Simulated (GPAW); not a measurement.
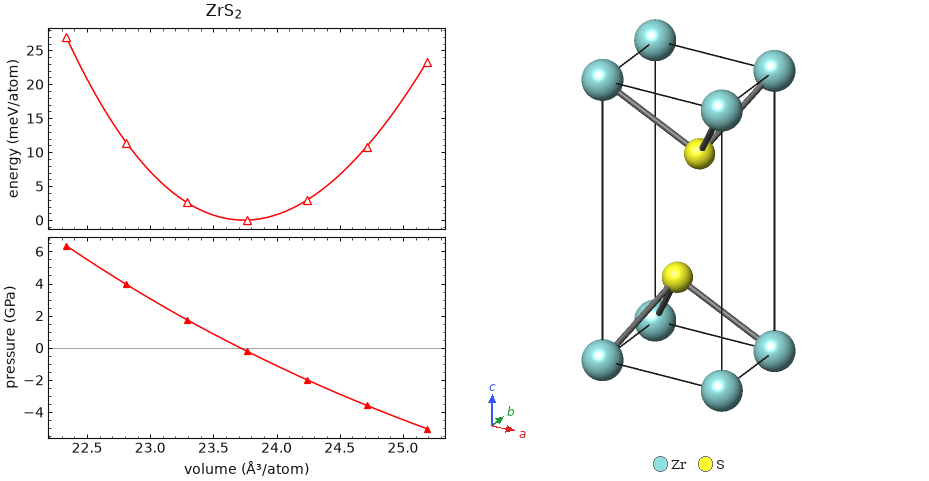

The figure shows the energy and pressure against volume for ZrS₂, space group P-3m1 (No. 164). The conventional cell is drawn beside the plot.

Structure:
```cif
data_structure
_symmetry_space_group_name_H-M 'P 1'
_symmetry_Int_Tables_number 1
_cell_length_a 3.6914
_cell_length_b 3.6914
_cell_length_c 6.0411
_cell_angle_alpha 90.000
_cell_angle_beta 90.000
_cell_angle_gamma 120.000
_cell_volume 71.29
loop_
_atom_site_label
_atom_site_type_symbol
_atom_site_fract_x
_atom_site_fract_y
_atom_site_fract_z
_atom_site_occupancy
Zr1 Zr 0.00000 0.00000 0.00000 1
S1 S 0.33333 0.66667 0.23791 1
S2 S 0.66667 0.33333 0.76209 1
```

How it was computed, with GPAW 26.7.0: PAW DFT in plane waves, on a grid or in atomic orbitals, no spin polarisation; energies at scaled volumes of the given cell, shape and fractions fixed, counted from the fit's minimum, third-order Birch-Murnaghan fit. Level: r2SCAN.

```csv
setting,value
k mesh,7×7×4
occupations,Fermi–Dirac
smearing width,0.05 eV
potentials,GPAW PAW data sets (gpaw data 1.2.1)
wave cutoff,600 eV
program settings,basis pw
```

**What equilibrium volume and bulk modulus follow from the curve?**

A third-order Birch–Murnaghan fit gives V0 = 23.74 Å³/atom, B0 = 93.5 GPa and B′ = 4.0.

**How does the pressure vary with volume?**

It falls from 6.34 GPa at volume 22.34 Å³/atom to −5.03 GPa at 25.19 Å³/atom, and changes sign near 23.71 Å³/atom.

Caveats: the atomic fractions, and in a volume scan the shape, are frozen while scaling, which makes layered, chain and framework solids too stiff.

Time and hardware: the r2SCAN equation of state behind this (3 atoms in its input) took 4.8 min of wall time on 4 MPI ranks of Intel Xeon Platinum 8259CL (Skylake/Cascade Lake). The host was shared with other jobs, which can slow a run.
